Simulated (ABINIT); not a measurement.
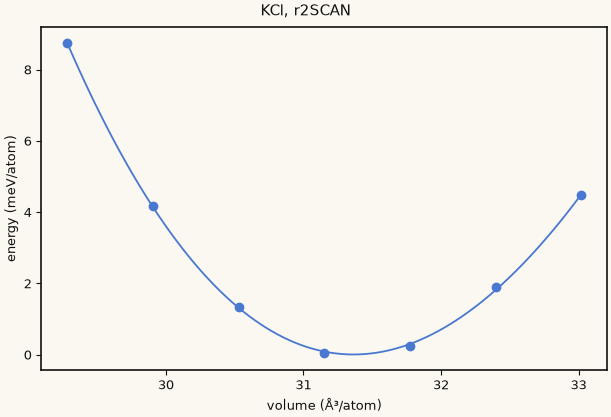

The figure shows the energy against volume for KCl, space group Fm-3m (No. 225).

Structure:
```
CELL_PARAMETERS angstrom
0.00000 3.14647 3.14647
3.14647 0.00000 3.14647
3.14647 3.14647 0.00000
ATOMIC_POSITIONS crystal
K 0.00000 0.00000 0.00000
Cl 0.50000 0.50000 0.50000
```

Computed with ABINIT 10.8.3: plane-wave DFT, no spin polarisation; energies at scaled volumes of the given cell, shape and fractions fixed, counted from the fit's minimum, third-order Birch-Murnaghan fit. Level: r2SCAN.

| setting | value |
| --- | --- |
| k mesh | 4×4×4 |
| occupations | Fermi–Dirac |
| smearing width | 0.05 eV |
| potentials | JTH PAW PBE v2.0 |
| wave cutoff | 816.3 eV |
| program settings | ecut fine grid 1414.99 eV |

This calculation gives: equilibrium volume 31.36 Å³/atom and bulk modulus 18.0 GPa.

Now K is replaced by Ag on all its sites, which gives AgCl in the same structure. The second calculation uses k mesh 8×8×8. How do these quantities change?

The equilibrium volume falls from 31.36 to 21.35 Å³/atom (−32 %) and the bulk modulus rises from 18.0 to 49.4 GPa (+174 %).

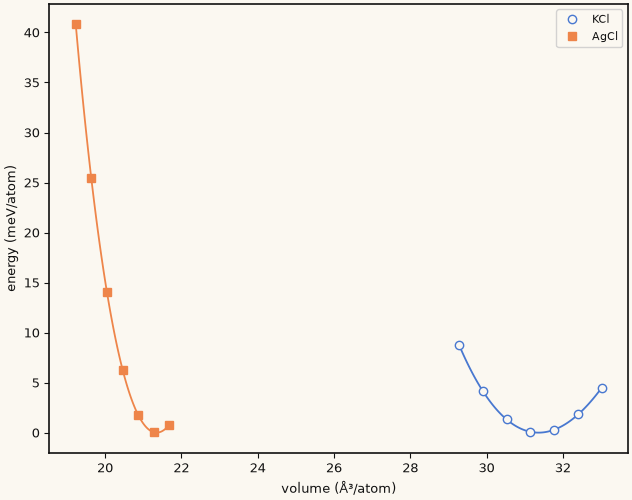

The two results together.

For KCl, limits of the calculation: coarse k mesh; pressures at fixed basis lie under the slope of the energies.

For AgCl, limits of the calculation: pressures at fixed basis lie under the slope of the energies.

V0 and the bulk modulus come from third-order Birch–Murnaghan fits.

Of two timed runs behind this (r2SCAN equation of state; inputs of 2 atoms), the shorter needed 2.3 min of wall time and the longer 2.7 min, on 4 MPI ranks of Intel Xeon 6975P-C (Granite Rapids). Launch command: `mpirun --bind-to none -np 4 abinit run.abi > log 2>&1`. The hosts were shared with other jobs, which can slow a run.
